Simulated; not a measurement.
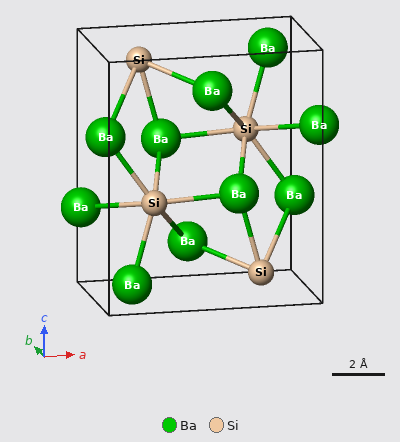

Fig. 1: The structure as given in the input (ball-and-stick view of the cell of the calculation, seen slightly off an axis).

# Field-gradient calculation of Ba2Si

The run: field-gradient calculation of Ba2Si (12 atoms in the cell). Method and program: DFT, r2SCAN, plane-wave PAW, default files, scalar-relativistic, no spin polarisation.

The structure derives from a Materials Project entry. It belongs to a series of runs on one base structure; here: functional r2SCAN.

## Input
```yaml
crystal:
  lattice:
    - [8.52922761, 0.0, 0.0]
    - [0.0, 5.42514614, 0.0]
    - [0.0, 0.0, 10.16371008]
  atoms:
    - { symbol: Ba, position: [0.97911895, 0.75, 0.32929418] }
    - { symbol: Ba, position: [0.02088105, 0.25, 0.67070582] }
    - { symbol: Ba, position: [0.47911895, 0.75, 0.17070582] }
    - { symbol: Ba, position: [0.52088105, 0.25, 0.82929418] }
    - { symbol: Ba, position: [0.6456689, 0.25, 0.41745062] }
    - { symbol: Ba, position: [0.3543311, 0.75, 0.58254938] }
    - { symbol: Ba, position: [0.1456689, 0.25, 0.08254938] }
    - { symbol: Ba, position: [0.8543311, 0.75, 0.91745062] }
    - { symbol: Si, position: [0.24912053, 0.25, 0.39910832] }
    - { symbol: Si, position: [0.75087947, 0.75, 0.60089168] }
    - { symbol: Si, position: [0.74912053, 0.25, 0.10089168] }
    - { symbol: Si, position: [0.25087947, 0.75, 0.89910832] }
kpoints:
  mp_grid: { grid: [4, 6, 4] }
scf:
  occupations: { method: fermi_dirac, width: 0.05 }
hamiltonian:
  xc: r2scan
  pseudopotentials: { kind: paw }
output:
  forces: true
  stress: true
  populations: true
  efg: { quadrupole_moments_barn: { Ba: 0.236 }, contact_densities: true }
```

Hardware: 1 thread of an Arm (aarch64) CPU, shared host.

Launched with:
```bash
dft run input.yaml --threads 1 --pin off --max-ram 2560MiB --backend cpu --events-out ev --progress --plain --runs-dir out
```

## Log
```
Ba: output.efg is read without spin–orbit coupling, which moves field gradients at and beside such atoms by some per cent and up to a factor of two; PAW files take it under magnetization.noncollinear and magnetization.spin_orbit
Engine: dft, aarch64-unknown-linux-gnu
Pseudopotentials: kind: paw
Pseudopotential: Ba, paw, valence charge 10, recommended cutoff 500 eV (meta_gga), Ba.paw
Pseudopotential: Si, paw, valence charge 4, recommended cutoff 500 eV (meta_gga), Si.paw
Functional definition: r2SCAN
  parameter k0 = 0.174
  parameter k1 = 0.065
  parameter a1 = 4.9479
  exchange = r2scan_x(k0 = k0, k1 = k1, a1 = a1)
  correlation = r2scan_c
Crystal: 12 atoms, lattice volume = 470.298 Å³
Basis set: ecut = 500 eV, 11921 PW (Γ), exchange–correlation on 256×160×300 points (64 copies of the dense FFT grid, shifted against one another)
Bands: 60, of which v1, the nominal top of the filled ones, is band 48 counted from 1 (47 counted from 0)
Symmetry: 8 space group operations
Space group: Pnma (ITA 62), of the structure as read, at distance tolerance 7.8e-5 Å
k-points: 36 of 96
Non-local potential: Ba, projectors of the file, l = 0: 3, l = 1: 2, l = 2: 2, l = 3: 2
Non-local potential: Si, projectors of the file, l = 0: 2, l = 1: 2, l = 2: 2
PAW form: soft (Blöchl's): semilocal exchange-correlation on the pseudo side does not see the compensation charge
PAW frozen core: Ba, regenerated for the run's functional (the file was generated under x = pbe(κ = 0.804, μ = 0.2195149727645171), c = pbe(β = 0.06672455060314922))
PAW frozen core: Si, regenerated for the run's functional (the file was generated under x = pbe(κ = 0.804, μ = 0.2195149727645171), c = pbe(β = 0.06672455060314922))
PAW one-centre angular grid: Ba, 302 points (default); XC on 160 Gauss nodes
PAW one-centre angular grid: Si, 302 points (default); XC on 160 Gauss nodes
Initial density: superposition of atomic densities (neutral atoms: chi_scale 0, normalization atom), corrected by the library's trained network
Initial wavefunctions: pseudopotential atomic-orbital guess
Functional: x = r2scan, c = r2scan; τ floored in thin density (d = 2e-4 eV/Å³)
SCF iter   1: F=—  HF=-50276.902161 eV  |F-HF|=—  |Δ(HF+E_count)|=         —  Δρ=4.78e-3  dr2=2.48e-1  dr2_τ=2.46e-2  ethr=1.77e-3  ⟨swp⟩=15.4  Hψ=14885  notcnv=0  defer=1
preconditioner: auto → Resta (q_TF=auto, 2.094 Å⁻¹)  ε∞=3.0  [insulator: Δε(μ)=0.179 eV  Ē_g=10.799 eV  σ=0.050 eV  W_gap=0.71  n_scr=72 (ndim 8)  ℏωp=15.3 eV  f_vac=0.000  D(μ)=0.15/eV (n_scr^D=0)  ε∞_Penn≈3.0]
SCF iter   2: F=—  HF=-50277.321187 eV  |F-HF|=—  |Δ(HF+E_count)|=   4.19e-1  Δρ=2.31e-3  dr2=4.56e-2  dr2_τ=1.60e-3  ethr=2.58e-4  ⟨swp⟩=3.2  Hψ=4675  notcnv=0  defer=63
SCF iter   3: F=—  HF=-50277.317994 eV  |F-HF|=—  |Δ(HF+E_count)|=   3.19e-3  Δρ=6.70e-4  dr2=2.87e-3  dr2_τ=7.04e-5  ethr=4.75e-5  ⟨swp⟩=3.0  Hψ=4354  notcnv=0  defer=63
SCF iter   4: F=—  HF=-50277.318685 eV  |F-HF|=—  |Δ(HF+E_count)|=   6.92e-4  Δρ=2.93e-4  dr2=1.31e-3  dr2_τ=1.74e-5  ethr=2.99e-6  ⟨swp⟩=2.1  Hψ=2756  notcnv=0  defer=63
SCF iter   5: F=—  HF=-50277.318505 eV  |F-HF|=—  |Δ(HF+E_count)|=   1.81e-4  Δρ=1.04e-4  dr2=1.70e-4  dr2_τ=6.20e-7  ethr=1.37e-6  ⟨swp⟩=2.0  Hψ=2560  notcnv=0  defer=63
SCF iter   6: F=—  HF=-50277.318494 eV  |F-HF|=—  |Δ(HF+E_count)|=   1.14e-5  Δρ=1.77e-5  dr2=4.03e-6  dr2_τ=1.21e-7  ethr=1.77e-7  ⟨swp⟩=2.0  Hψ=2669  notcnv=0  defer=63
SCF iter   7: F=—  HF=-50277.318402 eV  |F-HF|=—  |Δ(HF+E_count)|=   9.18e-5  Δρ=9.55e-6  dr2=1.26e-6  dr2_τ=1.40e-8  ethr=4.20e-9  ⟨swp⟩=3.0  Hψ=3654  notcnv=0  defer=61
SCF iter   8: F=-50277.318402 eV  HF=-50277.318402 eV  |F-HF|=1.80e-8  |Δ(HF+E_count)|=   1.06e-7  Δρ=2.23e-6  dr2=5.88e-8  dr2_τ=3.47e-10  ethr=1.04e-10  ⟨swp⟩=11.1  Hψ=10292  notcnv=0
SCF 1 converged in 8 iterations: F = -50277.318402 eV  dr2 = 5.88e-8
  greatest PAW one-centre occupation: 0.950 electrons in one spin orbital (limit 2), on the Ba atom at site 7 (counted from 0), in its partial waves of l = 0
SCF converged after 8 iterations
Free energy (F): -50277.318402 eV
Harris-Foulkes:  -50277.318402 eV  (|F-HF|=1.80e-8)
Internal energy: -50277.316541 eV  (E = F + TS)
E sigma→0 (E₀):  -50277.317471 eV
Entropy (-TS):   -0.001861 eV (-0.155 meV/atom)
Fermi energy:    7.503769 eV
--- Per-component energies (eV) ---
  E_band       = -504.264002
  E_kinetic    = 1498.382267
  E_local      = -2543.704456  (includes V_loc(G=0)·N_el)
  E_nonlocal   = 545.386742
  E_hartree    = 795.779538
  E_xc         = -1456.457345
  E_vxc        = -1368.621692  (∫ρ·V_xc dr)
  E_paw        = -44089.827085  (= ΣΔE_a)
  E_vpaw       = -291.304787  (= ΣTr[D̂ρ^β])
  E_aug_tail   = 0.000013  (compensation charges beyond the density's cutoff)
  E_vtau       = 64.037826  (kinetic-family band-sum trace: ∫τ·v_τ [+ j·A + Jᵃ·Aᵃ] dr)
  E_ewald      = -5027.133810
  E_core_change = 0.257595  (= ΣΔE_core)
  E_smearing   = -0.001861  (= −TS)
  E_closure    = 0.000000  (closes the sum)
  Σ components = -50277.318402   (vs F -50277.318402, Δ=0.00e0)
--- Forces (eV/Å), atoms counted from 1 ---
  atom   1  Ba     0.01395508     0.00000000     0.00517737
  atom   2  Ba    -0.01395508     0.00000000    -0.00517737
  atom   3  Ba     0.01395508    -0.00000000    -0.00517737
  atom   4  Ba    -0.01395508     0.00000000     0.00517737
  atom   5  Ba    -0.00654232     0.00000000    -0.00872258
  atom   6  Ba     0.00654232    -0.00000000     0.00872258
  atom   7  Ba    -0.00654232     0.00000000     0.00872258
  atom   8  Ba     0.00654232    -0.00000000    -0.00872258
  atom   9  Si     0.00949792    -0.00000000     0.01277931
  atom  10  Si    -0.00949792     0.00000000    -0.01277931
  atom  11  Si     0.00949792     0.00000000    -0.01277931
  atom  12  Si    -0.00949792    -0.00000000     0.01277931
  max |Σ_I F_I| component: 6.94e-18 eV/Å
--- Stress (GPa, compression-positive) ---
       -0.378847       0.000000       0.000000
        0.000000      -0.347882      -0.000000
        0.000000      -0.000000      -0.368371
  P = ⅓ Tr σ = -0.3650 GPa (-3.650 kbar)
--- PAW observables at the nuclei: V_zz in 10²¹ V/m², potentials from the cell's mean, atoms counted from 1 ---
  atom   1  Ba V_zz =    +5.407983   η = 0.2260   by run symmetry: allowed   C_q = +30.8604 MHz
            electrostatic potential = -9620.200274 V   contact ρ = 2064287.923978 e/Å³
  atom   2  Ba V_zz =    +5.407983   η = 0.2260   by run symmetry: allowed   C_q = +30.8604 MHz
            electrostatic potential = -9620.200274 V   contact ρ = 2064287.923978 e/Å³
  atom   3  Ba V_zz =    +5.407983   η = 0.2260   by run symmetry: allowed   C_q = +30.8604 MHz
            electrostatic potential = -9620.200274 V   contact ρ = 2064287.923978 e/Å³
  atom   4  Ba V_zz =    +5.407983   η = 0.2260   by run symmetry: allowed   C_q = +30.8604 MHz
            electrostatic potential = -9620.200274 V   contact ρ = 2064287.923978 e/Å³
  atom   5  Ba V_zz =    -5.089397   η = 0.9445   by run symmetry: allowed   C_q = -29.0424 MHz
            electrostatic potential = -9620.677703 V   contact ρ = 2064291.479999 e/Å³
  atom   6  Ba V_zz =    -5.089397   η = 0.9445   by run symmetry: allowed   C_q = -29.0424 MHz
            electrostatic potential = -9620.677703 V   contact ρ = 2064291.479999 e/Å³
  atom   7  Ba V_zz =    -5.089397   η = 0.9445   by run symmetry: allowed   C_q = -29.0424 MHz
            electrostatic potential = -9620.677703 V   contact ρ = 2064291.479999 e/Å³
  atom   8  Ba V_zz =    -5.089397   η = 0.9445   by run symmetry: allowed   C_q = -29.0424 MHz
            electrostatic potential = -9620.677703 V   contact ρ = 2064291.479999 e/Å³
  atom   9  Si V_zz =    +0.317333   η = 0.3403   by run symmetry: allowed
            electrostatic potential = -1360.887937 V   contact ρ = 12792.326144 e/Å³
  atom  10  Si V_zz =    +0.317333   η = 0.3403   by run symmetry: allowed
            electrostatic potential = -1360.887937 V   contact ρ = 12792.326144 e/Å³
  atom  11  Si V_zz =    +0.317333   η = 0.3403   by run symmetry: allowed
            electrostatic potential = -1360.887937 V   contact ρ = 12792.326144 e/Å³
  atom  12  Si V_zz =    +0.317333   η = 0.3403   by run symmetry: allowed
            electrostatic potential = -1360.887937 V   contact ρ = 12792.326144 e/Å³
--- Band table (eV; the first three rows and the last of 36) ---
  k-point 0: bands = ["-22.0178", "-21.9946", "-21.9929", "-21.9781", "-21.6116", "-21.6002", "-21.5625", "-21.5592", "-7.0762", "-7.0334", "-7.0301", "-7.0293", "-6.9949", "-6.9641", "-6.9064", "-6.8653", "-6.8228", "-6.7704", "-6.7385", "-6.7272", "-6.6265", "-6.6052", "-6.5895", "-6.4122", "-6.3839", "-6.3788", "-6.3742", "-6.3520", "-6.3363", "-6.3002", "-6.2733", "-6.2599", "0.6932", "1.2169", "1.2440", "1.2847", "5.7565", "5.8385", "6.1392", "6.3396", "6.3528", "6.3583", "6.3993", "6.4494", "6.4961", "6.9079", "7.1078", "7.4162", "7.5617", "8.2198", "8.3946", "8.4116", "8.6065", "8.7819", "8.8473", "9.1136", "9.1580", "9.3571", "9.5567", "9.6356"]
  k-point 1: bands = ["-22.0153", "-22.0009", "-21.9879", "-21.9795", "-21.6099", "-21.6019", "-21.5619", "-21.5596", "-7.0833", "-7.0643", "-7.0343", "-7.0122", "-7.0104", "-6.9040", "-6.9016", "-6.8816", "-6.8046", "-6.7753", "-6.7499", "-6.7444", "-6.6114", "-6.5796", "-6.5752", "-6.4541", "-6.4056", "-6.4015", "-6.3437", "-6.3418", "-6.3287", "-6.2930", "-6.2830", "-6.2703", "0.7703", "1.1417", "1.2526", "1.2804", "5.7738", "5.9351", "5.9759", "6.2617", "6.2679", "6.3486", "6.4145", "6.4197", "6.6682", "7.0121", "7.0580", "7.3357", "7.7268", "8.2283", "8.3280", "8.4515", "8.4913", "8.7033", "8.8274", "9.0944", "9.2671", "9.3252", "9.3634", "9.6352"]
  k-point 2: bands = ["-22.0088", "-22.0088", "-21.9831", "-21.9831", "-21.6059", "-21.6059", "-21.5607", "-21.5607", "-7.0867", "-7.0867", "-7.0280", "-7.0280", "-6.9653", "-6.9653", "-6.8484", "-6.8484", "-6.7814", "-6.7814", "-6.7765", "-6.7765", "-6.5792", "-6.5792", "-6.5146", "-6.5146", "-6.4264", "-6.4264", "-6.3344", "-6.3344", "-6.2995", "-6.2995", "-6.2878", "-6.2878", "0.9565", "0.9565", "1.2692", "1.2692", "5.8143", "5.8143", "6.1666", "6.1666", "6.2991", "6.2991", "6.3243", "6.3243", "7.0260", "7.0260", "7.0279", "7.0279", "8.1390", "8.1390", "8.4050", "8.4050", "8.4438", "8.4438", "8.8341", "8.8341", "9.2990", "9.2990", "9.5711", "9.5711"]
  k-point 35: bands = ["-21.9910", "-21.9910", "-21.9910", "-21.9910", "-21.5860", "-21.5860", "-21.5860", "-21.5860", "-7.1032", "-7.1032", "-7.1032", "-7.1032", "-6.9824", "-6.9824", "-6.9824", "-6.9824", "-6.8027", "-6.8027", "-6.8027", "-6.8027", "-6.5505", "-6.5505", "-6.5505", "-6.5505", "-6.3354", "-6.3354", "-6.3354", "-6.3354", "-6.2615", "-6.2615", "-6.2615", "-6.2615", "1.2380", "1.2380", "1.2380", "1.2380", "5.8467", "5.8467", "5.8467", "5.8467", "6.7052", "6.7052", "6.7052", "6.7052", "6.9358", "6.9358", "6.9358", "6.9358", "8.6254", "8.6254", "8.6254", "8.6254", "8.8302", "8.8302", "8.8302", "8.8302", "9.4224", "9.4224", "9.4224", "9.4224"]
--- Löwdin populations: 12 sites ---
  site symbol       q [e]
     0     Ba      8.5545
     1     Ba      8.5545
     2     Ba      8.5545
     3     Ba      8.5545
     4     Ba      8.5151
     5     Ba      8.5151
     6     Ba      8.5151
     7     Ba      8.5151
     8     Si      6.0573
     9     Si      6.0573
    10     Si      6.0573
    11     Si      6.0573
  spilling = 0.036378 (of n_electrons = 96.000000)
```

## Key numbers

| quantity | value |
| --- | --- |
| outcome | converged |
| space group (tolerance 0.01 Å) | Pnma (62) |
| electrons treated | 96 |
| free energy | −50277.3184 eV |
| Fermi energy | 7.504 eV |
| pressure | −0.37 GPa |
| field gradient V_zz (10²¹ V/m²) | Ba 5.41, Ba 5.41, Ba 5.41, Ba 5.41, Ba −5.09, Ba −5.09, Ba −5.09, Ba −5.09 (the first 8 of 12 sites) |
| largest force (length of the vector) | 0.016 eV/Å |
| wall time | 3.7 min |
| peak memory | 1.8 GiB |

The program warns: the field gradients leave out spin–orbit coupling.
